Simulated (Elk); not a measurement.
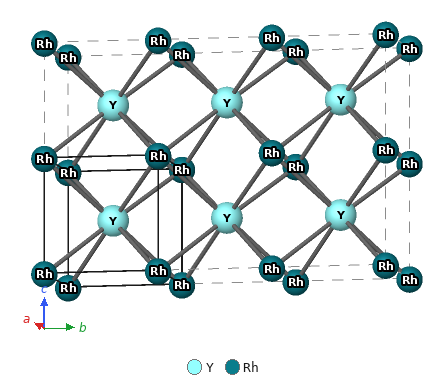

The figure gives a ball-and-stick picture of the atoms, viewed from a general direction. Solid lines give the unit cell, repeated here 1×3×2 times. Cell: a = 3.407 Å, b = 3.407 Å, c = 3.407 Å, α = 90.00°, β = 90.00°, γ = 90.00°.

In words:

- Its composition is YRh.
- Strictly the space group is P4mm (No. 99, within 0.01 Å). It is a distorted form of a primitive cubic structure, space group Pm-3m (No. 221) within 0.25 Å: caesium chloride (CsCl, B2) type.
- Cell content 1 Y, 1 Rh; Z = 1.
- Y bonds to eight Rh in a cubic arrangement at about 2.9 Å. Rh is coordinated by eight Y in a cubic arrangement at about 2.9 Å.
- The bonds build a three-dimensional framework.

The cell started as a structure as deposited in the Crystallography Open Database. The cell was then strained or its atoms displaced on purpose. An electronic-structure calculation with Elk was run on it.

The Elk run behind this (2 atoms in its input) took 1.8 min of wall time on one thread of Arm Neoverse N1. Command: `OMP_NUM_THREADS=1 elk`. The host was shared, so the time is rough.
